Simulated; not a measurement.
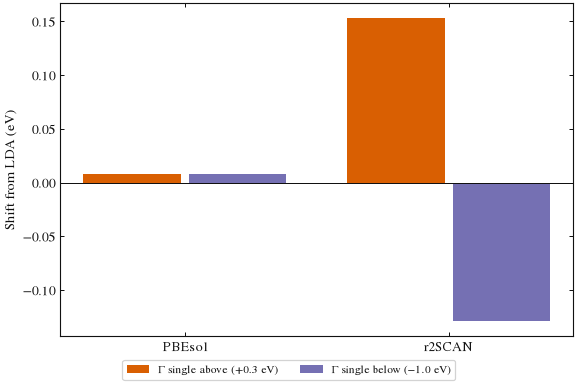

Levels near the Fermi level of LaNiC₂, space group Amm2, 4 atoms in the primitive cell (a = 4.00 Å, b = 3.81 Å, c = 3.81 Å, α = 73.13°, β = 90.00°, γ = 90.00°), a metal, by three methods on one cell, as shifts from LDA. Each level is counted from the Fermi level of its run and named by k point, degeneracy (spin aside) and side; the legend gives its LDA energy. The cell is at −8 GPa in LDA.

**Which method departs most from LDA, and how?**

r2SCAN: it moves Γ single above by +0.15 eV and Γ single below by −0.13 eV. At these levels the other method stays within 0.01 eV of LDA.

| method | Γ single above (eV) | Γ single below (eV) |
| --- | --- | --- |
| LDA | 0.28 | −1.00 |
| PBEsol | 0.29 | −0.99 |
| r2SCAN | 0.44 | −1.13 |

Settings. LDA: all-electron LAPW, 7×7×7 k mesh, Fermi-Dirac smearing of 0.05 eV. PBEsol: all-electron LAPW, 7×7×7 k mesh, Fermi-Dirac smearing of 0.05 eV. r2SCAN: all-electron LAPW, 7×7×7 k mesh, Fermi-Dirac smearing of 0.05 eV. No run carries moments or holds spin-orbit coupling.

The cell is a database's computed one. The Fermi levels are those of this mesh and smearing.

Wall-clock times with 4 atoms in the input: LDA band structure, 5.5 min; PBEsol band structure, 6.5 min; r2SCAN band structure, 7 min. They ran on 4 threads of AMD EPYC (Zen 3). This isn't a like-for-like benchmark. The hosts were shared, so the times are rough. The program was a development build.
